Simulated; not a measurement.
## Electronic structure of Zn$_{3}$Sn$_{2}$O$_{7}$ in real space

```
CELL_PARAMETERS angstrom
19.06138 0.00000 0.00000
0.00000 5.42958 0.00000
0.00000 0.00000 5.38853
ATOMIC_POSITIONS crystal
Zn 0.00000 0.25635 0.27238
Zn 0.50000 0.75635 0.27238
Zn 0.00000 0.74365 0.77238
Zn 0.50000 0.24365 0.77238
Zn 0.29622 0.71897 0.20842
Zn 0.79622 0.21897 0.20842
Zn 0.20378 0.78103 0.70842
Zn 0.70378 0.28103 0.70842
Zn 0.20378 0.21897 0.20842
Zn 0.70378 0.71897 0.20842
Zn 0.29622 0.28103 0.70842
Zn 0.79622 0.78103 0.70842
Sn 0.10384 0.74687 0.24483
Sn 0.60384 0.24687 0.24483
Sn 0.39616 0.75313 0.74483
Sn 0.89616 0.25313 0.74483
Sn 0.10384 0.25313 0.74483
Sn 0.60384 0.75313 0.74483
Sn 0.39616 0.24687 0.24483
Sn 0.89616 0.74687 0.24483
O 0.29408 0.36587 0.33467
O 0.79408 0.86587 0.33467
O 0.20592 0.13413 0.83468
O 0.70592 0.63413 0.83468
O 0.29408 0.63413 0.83468
O 0.79408 0.13413 0.83468
O 0.20592 0.86587 0.33467
O 0.70592 0.36587 0.33467
O 0.36470 0.08413 0.91725
O 0.86470 0.58413 0.91725
O 0.13529 0.41587 0.41725
O 0.63529 0.91587 0.41725
O 0.36470 0.91587 0.41725
O 0.86470 0.41587 0.41725
O 0.13529 0.58413 0.91725
O 0.63529 0.08413 0.91725
O 0.42492 0.58285 0.07405
O 0.92492 0.08285 0.07405
O 0.07508 0.91715 0.57405
O 0.57508 0.41715 0.57405
O 0.00000 0.62154 0.14917
O 0.50000 0.12154 0.14917
O 0.00000 0.37846 0.64917
O 0.50000 0.87846 0.64917
O 0.07508 0.08285 0.07405
O 0.57508 0.58285 0.07405
O 0.42492 0.41715 0.57405
O 0.92492 0.91715 0.57405
```

Space group Cmc2₁; a cell that goes back to a database of computed crystals (as listed there, or changed since), not necessarily the ambient phase; computed pressure about −8 GPa in this cell.

All numbers below come from an electronic-structure code, DFT, r2SCAN, plane-wave PAW, default files, scalar-relativistic, frozen cores.

In a PAW calculation such maps are meaningful between the atoms, not at the nuclei.

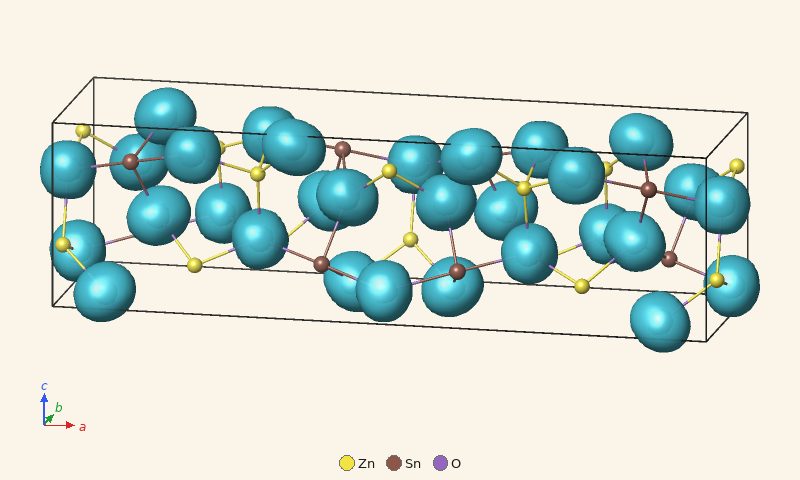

Figure 1. Isosurface of the ELF at 0.7 (cyan), seen slightly off an axis. Core shells and regions of very low density are left out. Sticks mark near contacts.

**Describe the localisation domains.**

The ELF exceeds this value in 28 regions wrapped around O (the valence shell of each), counted in one cell of 48 atoms. Any copies at cell faces, edges or corners count once.


Zn–O (2.02 Å): the ELF peaks at about 0.85 in the valence shell of O, 0.6 Å from its nucleus, and is about 0.25 at the midpoint (no localised pair shows between them). Sn–O (2.06 Å): the ELF peaks at about 0.80 in the valence shell of O, 0.6 Å from its nucleus, and is about 0.25 at the midpoint; no localised pair shows between them.

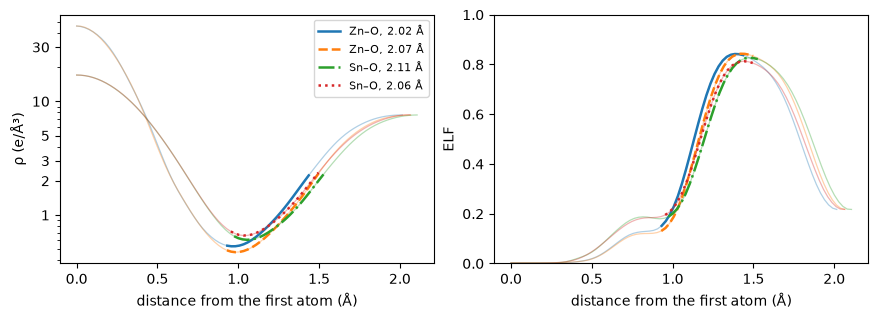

Figure 2. Valence pseudo-density and ELF along straight lines between neighbouring atoms. Thin, pale parts lie inside the atomic spheres.

**What can be read from the curves?**

Zn–O (2.02 Å): the density is about 0.54 e/Å³ at the midpoint; the ELF peaks at about 0.85 in the valence shell of O, 0.6 Å from its nucleus, and is about 0.25 at the midpoint; no shared electron pair shows on this line.
Zn–O (2.07 Å): ρ is about 0.48 e/Å³ halfway; the ELF peaks at about 0.85 in the valence shell of O, 0.6 Å from its nucleus, and is about 0.20 at the midpoint; no localised pair shows between them.
Sn–O (2.11 Å): ρ is about 0.61 e/Å³ halfway; the ELF peaks at about 0.85 in the valence shell of O, 0.6 Å from its nucleus, and is about 0.25 at the midpoint: no localised pair shows between them.
Sn–O (2.06 Å): ρ at the midpoint is about 0.66 e/Å³; the ELF peaks at about 0.80 in the valence shell of O, 0.6 Å from its nucleus, and is about 0.25 at the midpoint (no shared electron pair shows on this line).

**Does the calculation make it a metal, or give it a gap?**

It is gapped, with a Kohn–Sham gap of 1.5 eV on the k-point mesh, an upper bound to the gap of this method.

Run time: the run behind this (24 atoms in its input) took 67 s of wall time on one thread of AMD EPYC 9R45 (Zen 5), with a peak memory of 1.7 GiB. Launch command: `dft run input.yaml --threads 1 --pin off --max-ram 3072MiB --backend cpu --events-out ev --progress --plain --runs-dir out`. The host was shared with other jobs. The program was a development build.
